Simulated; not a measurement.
**A series of single points on Ti$_{2}$C**

System: Ti$_{2}$C (3 atoms in the cell).
Method: Kohn-Sham DFT of a periodic cell, PBE, built-in PAW, no spin polarisation.

The 7 runs differ only in the geometry, by an even scaling of the cell at fixed fractional positions. The structure derives from a Materials Project entry.

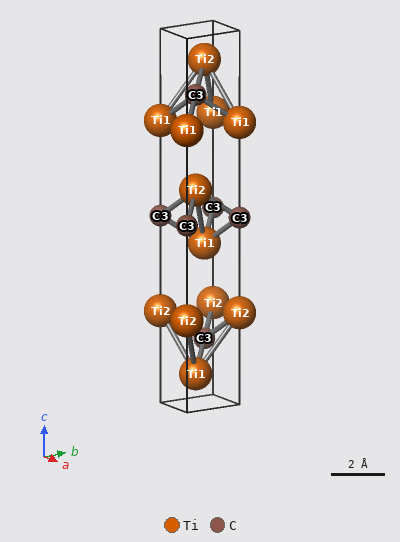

Figure 1. The structure of run 4 (ball-and-stick view of the cell 3 times as large as that of the calculation, set on its symmetry axes, seen slightly off an axis; atoms are numbered from 1 in the order of the input).

### Input of run 4
```yaml
crystal:
  lattice:
    - [1.540698181, 0.8895225095, 4.8137698526]
    - [-1.540698181, 0.8895225095, 4.8137698526]
    - [0.0, -1.7790450191, 4.8137698526]
  atoms:
    - { symbol: Ti, position: [0.75450217, 0.75450217, 0.75450217] }
    - { symbol: Ti, position: [0.24549783, 0.24549783, 0.24549783] }
    - { symbol: C, position: [0.5, 0.5, 0.5] }
hamiltonian:
  xc: pbe
  pseudopotentials: { kind: paw }
kpoints:
  mp_grid: { grid: [10, 10, 10] }
scf:
  occupations: { method: fermi_dirac, width: 0.05 }
output:
  forces: true
  stress: true
  eigenvalues: true
```

Command:
```bash
dft run input.yaml --threads 2 --pin off --max-ram 5120MiB --backend cpu --events-out ev --progress --plain --runs-dir out
```

Lattice vectors (Å) and fractional positions of run 4:
```
   1.540698    0.889523    4.813770
  -1.540698    0.889523    4.813770
   0.000000   -1.779045    4.813770
Ti  0.754502  0.754502  0.754502
Ti  0.245498  0.245498  0.245498
C   0.500000  0.500000  0.500000
```

Run 6 differs from it as follows:
```diff
-    - [1.540698181, 0.8895225095, 4.8137698526]
-    - [-1.540698181, 0.8895225095, 4.8137698526]
-    - [0.0, -1.7790450191, 4.8137698526]
+    - [1.5609728505, 0.9012280954, 4.877116194]
+    - [-1.5609728505, 0.9012280954, 4.877116194]
+    - [0.0, -1.8024561909, 4.877116194]
```

### Results, with one run withheld

```tsv
run	volume per atom (Å³)	free energy per atom, from the lowest run given (meV)	pressure (GPa)
1	12.403	33.49	13.61
2	12.667	15.08	8.83
3	12.931	4.15	4.51
4	13.194	0.00	0.60
5	13.458	1.97	−2.93
6	13.722	?	?
7	13.986	22.00	−9.03
```

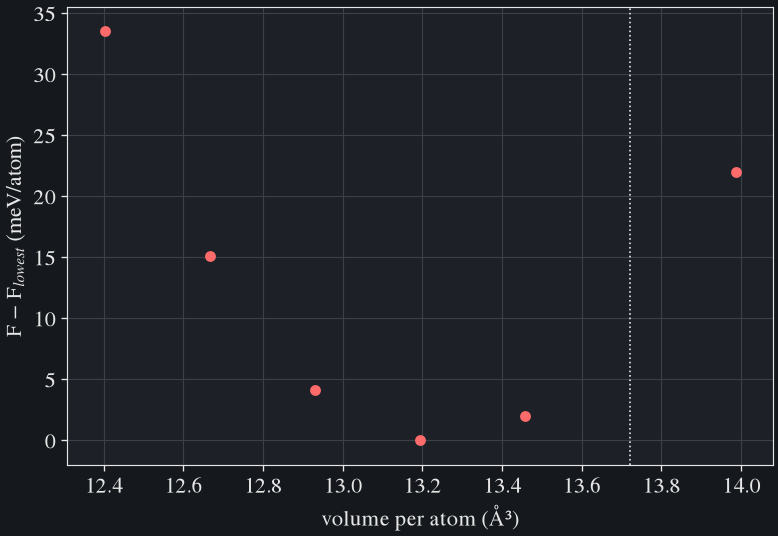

Figure 2. Free energy per atom of the runs given; the dotted line marks run 6.

Estimate the energy of run 6 from the others.

A cubic polynomial in V^(−2/3) (the Birch–Murnaghan form), fitted to the 6 runs given, misses them by at most 0.01 meV per atom. With x = V^(−2/3) − 0.18005 Å⁻², it reads F = 0.8959 + 1440.8 x + 5.3374e+05 x² + 13952 x³ (meV per atom). At run 6 it gives 9.47 meV per atom, and the run itself gives 9.48. The slope of the fit gives a pressure −dF/dV of −6.13 GPa there, and the run prints −6.13 GPa. The fit has its minimum at 13.238 Å³ per atom, where V d²F/dV² gives 183 GPa. Cell shape and fractional positions are held, so this is the stiffness under even scaling; the relaxed bulk modulus wasn't computed.

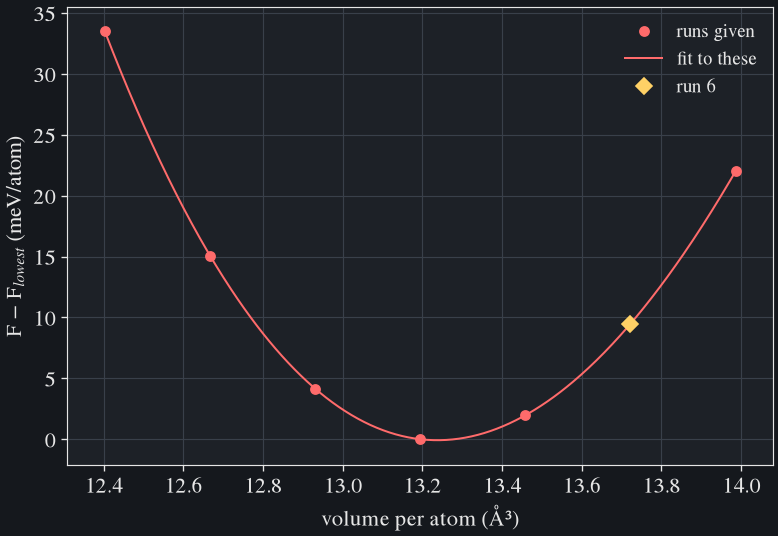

Figure 3. The fit and the withheld run.

### Output, shortened to warnings, some set-up lines, iterations and results (run 6)
```
Basis set: ecut = 420 eV, 803 PW (Γ), FFT grids on a1−a3, a2−a3, a3, exchange–correlation on 48×48×72 points (8 copies of the dense FFT grid, shifted against one another)
Symmetry: 12 space group operations
k-points: 116 of 1000
Initial density: superposition of atomic densities (neutral atoms: chi_scale 0, normalization atom), corrected by the library's trained network
[...]
SCF iter   1: F=—  HF=-5252.216657 eV  |F-HF|=—  |Δ(HF+E_count)|=         —  Δρ=7.19e-3  dr2=2.87e-2  ethr=1.77e-3  ⟨swp⟩=4.2  Hψ=8111  notcnv=0
SCF iter   2: F=—  HF=-5252.211557 eV  |F-HF|=—  |Δ(HF+E_count)|=   5.10e-3  Δρ=3.76e-3  dr2=1.04e-2  ethr=1.02e-4  ⟨swp⟩=1.0  Hψ=3016  notcnv=0
SCF iter   3: F=—  HF=-5252.209406 eV  |F-HF|=—  |Δ(HF+E_count)|=   2.15e-3  Δρ=7.98e-4  dr2=6.47e-4  ethr=3.72e-5  ⟨swp⟩=2.0  Hψ=2467  notcnv=0
SCF iter   4: F=—  HF=-5252.209282 eV  |F-HF|=—  |Δ(HF+E_count)|=   1.24e-4  Δρ=2.83e-4  dr2=4.04e-5  ethr=2.31e-6  ⟨swp⟩=2.0  Hψ=2660  notcnv=0
SCF iter   5: F=—  HF=-5252.209294 eV  |F-HF|=—  |Δ(HF+E_count)|=   1.22e-5  Δρ=8.00e-5  dr2=3.33e-6  ethr=1.44e-7  ⟨swp⟩=2.1  Hψ=2920  notcnv=0
SCF iter   6: F=—  HF=-5252.209294 eV  |F-HF|=—  |Δ(HF+E_count)|=   2.43e-7  Δρ=2.06e-5  dr2=1.64e-7  ethr=1.19e-8  ⟨swp⟩=2.0  Hψ=2664  notcnv=0
SCF iter   7: F=-5252.209294 eV  HF=-5252.209294 eV  |F-HF|=4.75e-9  |Δ(HF+E_count)|=   1.22e-8  Δρ=6.48e-6  dr2=1.57e-8  ethr=3.57e-10  ⟨swp⟩=4.1  Hψ=6354  notcnv=0
SCF 1 converged in 7 iterations: F = -5252.209294 eV  dr2 = 1.57e-8
SCF converged after 7 iterations
Free energy (F): -5252.209294 eV
Harris-Foulkes:  -5252.209294 eV  (|F-HF|=4.75e-9)
Internal energy: -5252.190598 eV  (E = F + TS)
E sigma→0 (E₀):  -5252.199946 eV
Entropy (-TS):   -0.018696 eV (-6.232 meV/atom)
Fermi energy:    12.708350 eV
--- Per-component energies (eV) ---
  E_band       = -312.068201
  E_kinetic    = 631.613028
  E_local      = -1811.574018  (includes V_loc(G=0)·N_el)
  E_nonlocal   = 39.886404
  E_hartree    = 739.068433
  E_xc         = -243.795911
  E_vxc        = -304.566317  (∫ρ·V_xc dr)
  E_paw        = -2192.526375  (= ΣΔE_a)
  E_vpaw       = -345.562830  (= ΣTr[D̂ρ^β])
  E_aug_tail   = 0.000281  (compensation charges beyond the density's cutoff)
  E_ewald      = -2414.862440
  E_smearing   = -0.018696  (= −TS)
  E_closure    = -0.000000  (closes the sum)
  Σ components = -5252.209294   (vs F -5252.209294, Δ=0.00e0)
--- Forces (eV/Å), atoms counted from 1 ---
  atom   1  Ti     0.00000000    -0.00000000     0.38088893
  atom   2  Ti    -0.00000000     0.00000000    -0.38088893
  atom   3  C     -0.00000000     0.00000000    -0.00000000
  max |Σ_I F_I| component: 5.55e-17 eV/Å
--- Stress (GPa, compression-positive) ---
       -6.340432       0.000000       0.000000
        0.000000      -6.340432      -0.000000
        0.000000      -0.000000      -5.717410
  P = ⅓ Tr σ = -6.1328 GPa (-61.328 kbar)
```

Time and hardware: 7 timed runs behind this (PBE single point; inputs of 3 atoms) needed 1.8 to 2 s of wall time each (median 1.9 s), on 2 threads of Arm Neoverse V2. The hosts were shared, so the times are rough. The program was a development build.
